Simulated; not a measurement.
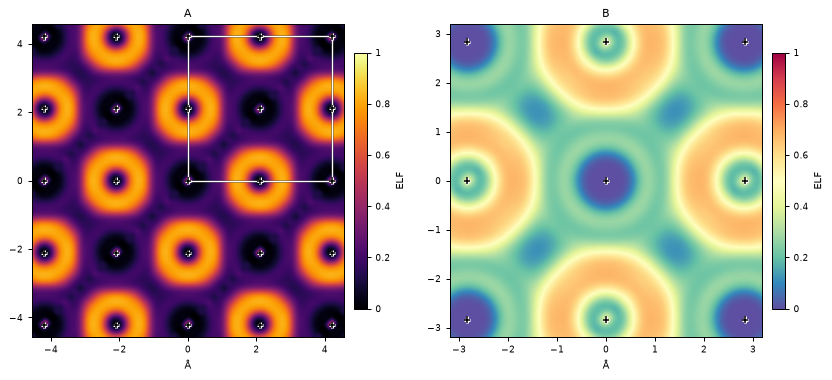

The electron localisation function of 2 systems, each on a plane through atoms (crosses mark nuclei in the plane).

The calculation used Kohn-Sham DFT of a periodic cell, LDA, built-in PAW.

System 1: GaN, the (001) plane of the conventional cell. Space group Fm-3m; a structure from a database of computed crystals, not necessarily the ambient phase; computed pressure about −5 GPa in this cell.

```yaml
crystal:
  lattice:
    - [4.21275, 0.00000, 0.00000]
    - [0.00000, 4.21275, 0.00000]
    - [0.00000, 0.00000, 4.21275]
  atoms:
    - { symbol: Ga, position: [0.00000, 0.00000, 0.00000] }
    - { symbol: Ga, position: [0.50000, 0.50000, 0.00000] }
    - { symbol: Ga, position: [0.50000, 0.00000, 0.50000] }
    - { symbol: Ga, position: [0.00000, 0.50000, 0.50000] }
    - { symbol: N, position: [0.50000, 0.00000, 0.00000] }
    - { symbol: N, position: [0.00000, 0.50000, 0.00000] }
    - { symbol: N, position: [0.00000, 0.00000, 0.50000] }
    - { symbol: N, position: [0.50000, 0.50000, 0.50000] }
```

System 2: InAs, the (010) plane of the conventional cell. Space group Fm-3m; a structure from a database of computed crystals, not necessarily the ambient phase; computed pressure about −3 GPa in this cell.

```
In As
1.0
     5.67683    0.00000    0.00000
     0.00000    5.67683    0.00000
     0.00000    0.00000    5.67683
In As
4 4
Cartesian
  2.8384 0.0000 0.0000
  0.0000 2.8384 0.0000
  0.0000 0.0000 2.8384
  2.8384 2.8384 2.8384
  0.0000 0.0000 0.0000
  2.8384 2.8384 0.0000
  2.8384 0.0000 2.8384
  0.0000 2.8384 2.8384
```

Question: Which map belongs to which system?

Answer: Panel A is system 1, GaN: the plane holds Ga and N. Ga–N (2.11 Å): the ELF peaks at about 0.85 in the valence shell of N, 0.7 Å from its nucleus, and is about 0.35 at the midpoint. Panel B is system 2, InAs: the plane holds In and As. In–As (2.84 Å): the ELF is about 0.45 at the midpoint and 0.25 at its lowest between the atoms.

Run times: of two timed runs behind this (LDA single point; inputs of 2 atoms), the shorter took 0.91 s of wall time and the longer 1.1 s, on 2 threads of Arm Neoverse V1. Launch command: `dft run input.yaml --threads 2 --pin off --max-ram 5632MiB --backend cpu --events-out ev --progress --plain --runs-dir out`. The hosts were shared with other jobs. The program was a development build.
